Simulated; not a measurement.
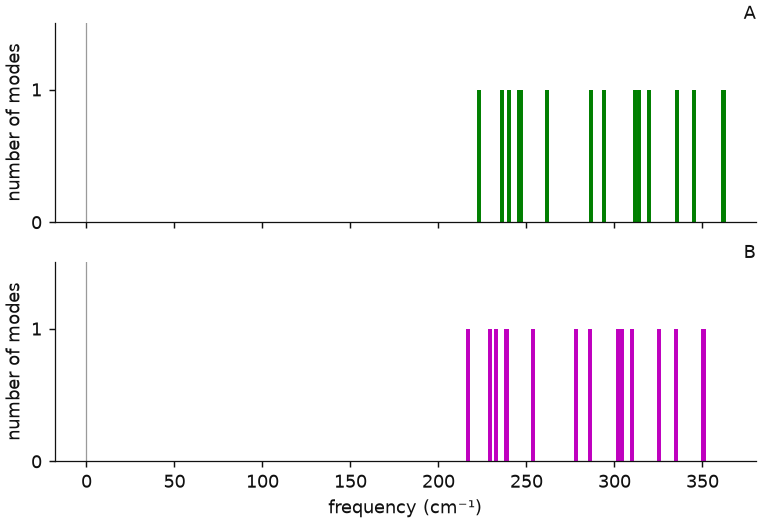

The figure compares two calculations of the zone-centre optical phonon frequencies (the three acoustic modes are left out). The first is for TiAl₂, space group Cmmm (No. 65).

Cell as given: a = 6.325 Å, b = 6.325 Å, c = 3.953 Å, α = 90.00°, β = 90.00°, γ = 144.12°; 6 atoms.

Calculation: harmonic phonon frequencies at the zone centre with atoms at rest in the given cell, without the long-range term of polar modes, the three translations left out, imaginary frequencies are negative; plane waves with PAW datasets, Γ-centred k mesh. Level: LDA, no spin polarisation.

- wave cutoff: 420 eV
- k mesh: 10×10×10
- occupations: Fermi–Dirac
- smearing width: 0.15 eV
- volume relative to the relaxed cell: 1.02
- phonon method: linear response

In the second, the cell is compressed by 2.0 % in volume, to 15.14 Å³/atom.

> Which of A and B is the second calculation, and what did the change do?

A. The highest mode rises from 350.7 to 362.1 cm⁻¹ (+3.3 %) and the lowest optical mode rises from 216.8 to 223.2 cm⁻¹ (+3.0 %). The shift of the highest mode amounts to a Grüneisen parameter of 1.62.

For 15.44 Å³/atom, limits of the calculation: metal sensitive to the k mesh.

For 15.14 Å³/atom, limits of the calculation: bands taken in; metal sensitive to the k mesh.

Of two timed runs behind this (LDA phonon), the shorter needed 2.7 min of wall time and the longer 5.6 min, on 2 threads of Intel Xeon 6975P-C (Granite Rapids) or Intel Xeon Platinum 8259CL (Skylake/Cascade Lake). Launch command of the longer: `dft run input.yaml --threads 2 --pin off --max-ram 7168MiB --backend cpu --events-out ev --progress --plain --runs-dir out`. The hosts were shared, and the program was a development build.
